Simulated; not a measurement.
# Two runs on MoTe$_{2}$

System: MoTe$_{2}$ (P2₁/m, 12 atoms in the cell).
Method of the first run: Kohn-Sham DFT of a periodic cell, PBE, built-in PAW small core, no spin polarisation.

The structure derives from an entry of the Crystallography Open Database. Text and figures count atoms from 1; the logs count them from 0 in places.

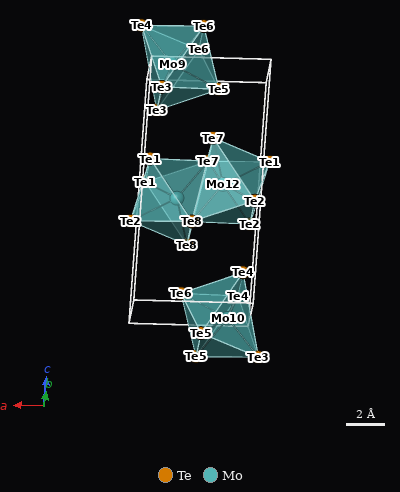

Figure 1. The input geometry (polyhedral view of the cell of the calculation, seen at an oblique angle; polyhedra are completed across the faces of the cell; atoms are numbered from 1 in the order of the input).

## Input, the first run
```yaml
crystal:
  lattice:
    - [6.4541491659, 0.0, 0.0]
    - [0.0, 3.537036881, 0.0]
    - [-0.9653640253, 0.0, 14.0988225237]
  atoms:
    - { symbol: Te, position: [0.9437, 0.75, 0.6045] }
    - { symbol: Te, position: [0.0563, 0.25, 0.3955] }
    - { symbol: Te, position: [0.903, 0.25, 0.8514] }
    - { symbol: Te, position: [0.097, 0.75, 0.1486] }
    - { symbol: Te, position: [0.4112, 0.75, 0.8955] }
    - { symbol: Te, position: [0.5888, 0.25, 0.1045] }
    - { symbol: Te, position: [0.4432, 0.25, 0.6484] }
    - { symbol: Te, position: [0.5568, 0.75, 0.3516] }
    - { symbol: Mo, position: [0.8167, 0.75, 0.9926] }
    - { symbol: Mo, position: [0.1833, 0.25, 0.0074] }
    - { symbol: Mo, position: [0.6819, 0.25, 0.4934] }
    - { symbol: Mo, position: [0.3181, 0.75, 0.5066] }
hamiltonian:
  xc: pbe
  pseudopotentials: { kind: paw, core: small }
kpoints:
  mp_grid: { grid: [4, 8, 2] }
scf:
  occupations: { method: fermi_dirac, width: 0.05 }
output:
  forces: true
  stress: true
  eigenvalues: true
  write_density: true
  write_potential: true
  elf: true
  volumetric_format: npy
```

Launched with:
```bash
dft run input.yaml --threads 2 --pin off --max-ram 5120MiB --backend cpu --events-out ev --progress --plain --runs-dir out
```

Hardware: 2 threads of Arm Neoverse V1, 24 GiB of memory available, shared host.

## Output, shortened to warnings, some set-up lines, iterations and results (the first run)
```
Warning: of Mo the run reads no dataset of the core that `hamiltonian.pseudopotentials.core` asks for: this build lists none beside the file that it uses, or the input names that file
Basis set: ecut = 420 eV, 6281 PW (Γ), exchange–correlation on 90×48×192 points (8 copies of the dense FFT grid, shifted against one another)
Symmetry: 4 space group operations
k-points: 30 of 64
Initial density: superposition of atomic densities (neutral atoms: chi_scale 0, normalization atom), corrected by the library's trained network
[...]
SCF iter   1: F=—  HF=-75666.589571 eV  |F-HF|=—  |Δ(HF+E_count)|=         —  Δρ=4.99e-3  dr2=1.61e-1  ethr=1.77e-3  ⟨swp⟩=6.1  Hψ=12138  notcnv=0  defer=29
SCF iter   2: F=—  HF=-75666.628722 eV  |F-HF|=—  |Δ(HF+E_count)|=   3.92e-2  Δρ=5.09e-3  dr2=3.49e-1  ethr=8.73e-5  ⟨swp⟩=3.0  Hψ=5325  notcnv=0  defer=196
SCF iter   3: F=—  HF=-75666.594992 eV  |F-HF|=—  |Δ(HF+E_count)|=   3.37e-2  Δρ=9.82e-4  dr2=1.04e-2  ethr=8.73e-5  ⟨swp⟩=2.5  Hψ=4362  notcnv=0  defer=196
SCF iter   4: F=—  HF=-75666.593884 eV  |F-HF|=—  |Δ(HF+E_count)|=   1.11e-3  Δρ=1.82e-4  dr2=1.75e-4  ethr=5.63e-6  ⟨swp⟩=2.0  Hψ=3809  notcnv=0  defer=196
SCF iter   5: F=—  HF=-75666.593836 eV  |F-HF|=—  |Δ(HF+E_count)|=   4.84e-5  Δρ=4.08e-5  dr2=1.09e-5  ethr=9.51e-8  ⟨swp⟩=2.0  Hψ=5644  notcnv=0  defer=196
SCF iter   6: F=—  HF=-75666.593867 eV  |F-HF|=—  |Δ(HF+E_count)|=   3.13e-5  Δρ=1.07e-5  dr2=6.53e-7  ethr=5.95e-9  ⟨swp⟩=2.0  Hψ=5781  notcnv=0  defer=196
SCF iter   7: F=-75666.593867 eV  HF=-75666.593867 eV  |F-HF|=2.06e-8  |Δ(HF+E_count)|=   1.43e-7  Δρ=3.95e-6  dr2=7.34e-8  ethr=5.43e-11  ⟨swp⟩=15.7  Hψ=24573  notcnv=0
SCF 1 converged in 7 iterations: F = -75666.593867 eV  dr2 = 7.34e-8
SCF converged after 7 iterations
Free energy (F): -75666.593867 eV
Harris-Foulkes:  -75666.593867 eV  (|F-HF|=2.06e-8)
Internal energy: -75666.558685 eV  (E = F + TS)
E sigma→0 (E₀):  -75666.576276 eV
Entropy (-TS):   -0.035182 eV (-2.932 meV/atom)
Fermi energy:    11.494256 eV
--- Per-component energies (eV) ---
  E_band       = -2496.457175
  E_kinetic    = 3201.330179
  E_local      = -15721.631365  (includes V_loc(G=0)·N_el)
  E_nonlocal   = -1908.021496
  E_hartree    = 8647.504690
  E_xc         = -1724.752945
  E_vxc        = -1744.612675  (∫ρ·V_xc dr)
  E_paw        = -50106.014573  (= ΣΔE_a)
  E_vpaw       = -3618.532016  (= ΣTr[D̂ρ^β])
  E_aug_tail   = -0.001290  (compensation charges beyond the density's cutoff)
  E_ewald      = -18054.971885
  E_smearing   = -0.035182  (= −TS)
  E_closure    = 0.000000  (closes the sum)
  Σ components = -75666.593867   (vs F -75666.593867, Δ=0.00e0)
--- Forces (eV/Å), atoms counted from 1 ---
  atom   1  Te     0.00528375     0.00000000    -0.38963922
  atom   2  Te    -0.00528375     0.00000000     0.38963922
  atom   3  Te    -0.00799544     0.00000000     0.66434950
  atom   4  Te     0.00799544     0.00000000    -0.66434950
  atom   5  Te     0.00071887     0.00000000     0.41946151
  atom   6  Te    -0.00071887     0.00000000    -0.41946151
  atom   7  Te     0.00076828     0.00000000    -0.69771866
  atom   8  Te    -0.00076828     0.00000000     0.69771866
  atom   9  Mo     0.26952151     0.00000000    -0.03479987
  atom  10  Mo    -0.26952151     0.00000000     0.03479987
  atom  11  Mo    -0.33470935     0.00000000    -0.05016117
  atom  12  Mo     0.33470935     0.00000000     0.05016117
  max |Σ_I F_I| component: 1.11e-16 eV/Å
--- Stress (GPa, compression-positive) ---
       -2.700548      -0.000000       0.088470
       -0.000000      -2.641340      -0.000000
        0.088470      -0.000000      -3.027690
  P = ⅓ Tr σ = -2.7899 GPa (-27.899 kbar)
```

The input of the second run differs as follows (lines with − go, lines with + come):
```diff
-  pseudopotentials: { kind: paw, core: small }
+  pseudopotentials: { kind: paw }
+  dispersion: d3bj
```

Predict how the results change.

The total energies belong to different models, so their difference says nothing on which is more stable or more accurate. The pressure goes from −2.79 to −5.76 GPa. The number of SCF iterations is the same.

## Output, shortened to warnings, some set-up lines, iterations and results (the second run)
```
Basis set: ecut = 420 eV, 6281 PW (Γ), exchange–correlation on 90×48×192 points (8 copies of the dense FFT grid, shifted against one another)
Symmetry: 4 space group operations
k-points: 30 of 64
Initial density: superposition of atomic densities (neutral atoms: chi_scale 0, normalization atom), corrected by the library's trained network
[...]
SCF iter   1: F=—  HF=-75672.585132 eV  |F-HF|=—  |Δ(HF+E_count)|=         —  Δρ=4.99e-3  dr2=1.61e-1  ethr=1.77e-3  ⟨swp⟩=6.1  Hψ=12138  notcnv=0  defer=29
SCF iter   2: F=—  HF=-75672.624282 eV  |F-HF|=—  |Δ(HF+E_count)|=   3.92e-2  Δρ=5.09e-3  dr2=3.49e-1  ethr=8.73e-5  ⟨swp⟩=3.0  Hψ=5325  notcnv=0  defer=196
SCF iter   3: F=—  HF=-75672.590553 eV  |F-HF|=—  |Δ(HF+E_count)|=   3.37e-2  Δρ=9.82e-4  dr2=1.04e-2  ethr=8.73e-5  ⟨swp⟩=2.5  Hψ=4362  notcnv=0  defer=196
SCF iter   4: F=—  HF=-75672.589445 eV  |F-HF|=—  |Δ(HF+E_count)|=   1.11e-3  Δρ=1.82e-4  dr2=1.75e-4  ethr=5.63e-6  ⟨swp⟩=2.0  Hψ=3809  notcnv=0  defer=196
SCF iter   5: F=—  HF=-75672.589396 eV  |F-HF|=—  |Δ(HF+E_count)|=   4.84e-5  Δρ=4.08e-5  dr2=1.09e-5  ethr=9.51e-8  ⟨swp⟩=2.0  Hψ=5644  notcnv=0  defer=196
SCF iter   6: F=—  HF=-75672.589427 eV  |F-HF|=—  |Δ(HF+E_count)|=   3.13e-5  Δρ=1.07e-5  dr2=6.53e-7  ethr=5.95e-9  ⟨swp⟩=2.0  Hψ=5781  notcnv=0  defer=196
SCF iter   7: F=-75672.589428 eV  HF=-75672.589428 eV  |F-HF|=2.06e-8  |Δ(HF+E_count)|=   1.43e-7  Δρ=3.95e-6  dr2=7.34e-8  ethr=5.43e-11  ⟨swp⟩=15.7  Hψ=24573  notcnv=0
SCF 1 converged in 7 iterations: F = -75672.589428 eV  dr2 = 7.34e-8
SCF converged after 7 iterations
Free energy (F): -75672.589428 eV
Harris-Foulkes:  -75672.589428 eV  (|F-HF|=2.06e-8)
Internal energy: -75672.554245 eV  (E = F + TS)
E sigma→0 (E₀):  -75672.571836 eV
Entropy (-TS):   -0.035182 eV (-2.932 meV/atom)
Fermi energy:    11.494256 eV
--- Per-component energies (eV) ---
  E_band       = -2496.457175
  E_kinetic    = 3201.330179
  E_local      = -15721.631365  (includes V_loc(G=0)·N_el)
  E_nonlocal   = -1908.021496
  E_hartree    = 8647.504690
  E_xc         = -1724.752945
  E_vxc        = -1744.612675  (∫ρ·V_xc dr)
  E_paw        = -50106.014573  (= ΣΔE_a)
  E_vpaw       = -3618.532016  (= ΣTr[D̂ρ^β])
  E_aug_tail   = -0.001290  (compensation charges beyond the density's cutoff)
  E_ewald      = -18054.971885
  E_disp       = -5.995560  (pairwise vdW)
  E_smearing   = -0.035182  (= −TS)
  E_closure    = 0.000000  (closes the sum)
  Σ components = -75672.589428   (vs F -75672.589428, Δ=0.00e0)
--- Forces (eV/Å), atoms counted from 1 ---
  atom   1  Te     0.00479051     0.00000000    -0.39042954
  atom   2  Te    -0.00479051     0.00000000     0.39042954
  atom   3  Te    -0.00700053     0.00000000     0.66808487
  atom   4  Te     0.00700053     0.00000000    -0.66808487
  atom   5  Te    -0.00005566     0.00000000     0.42117281
  atom   6  Te     0.00005566     0.00000000    -0.42117281
  atom   7  Te     0.00121465     0.00000000    -0.70198030
  atom   8  Te    -0.00121465     0.00000000     0.70198030
  atom   9  Mo     0.26255740     0.00000000    -0.03336473
  atom  10  Mo    -0.26255740     0.00000000     0.03336473
  atom  11  Mo    -0.32966194     0.00000000    -0.04594012
  atom  12  Mo     0.32966194     0.00000000     0.04594012
  max |Σ_I F_I| component: 1.18e-16 eV/Å
--- Stress (GPa, compression-positive) ---
       -5.722480      -0.000000       0.084236
       -0.000000      -5.605840      -0.000000
        0.084236      -0.000000      -5.957934
  P = ⅓ Tr σ = -5.7621 GPa (-57.621 kbar)
```

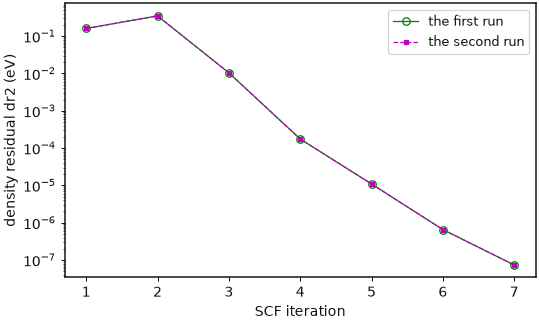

Figure 2. Convergence of the two runs: density residual dr2 against the SCF iteration. The first run takes 7 iterations in all, and the second run takes 7.

## The two runs side by side

```tsv
quantity	the first run	the second run
outcome	converged	converged
free energy per atom (eV)	−6305.5495	−6306.0491
energy per atom, smearing taken to zero (eV)	−6305.5480	−6306.0477
gap on the mesh (eV)	0.00	0.00
pressure (GPa)	−2.79	−5.76
largest force (eV/Å)	0.698	0.702
SCF iterations	7	7
irreducible k-points	30	30
plane waves at Γ	6281	6281
wall time (shared host)	50 s	49 s
```

For the second run: The cell is under a tension of 5.8 GPa at this level, so it is not at its volume of zero pressure.
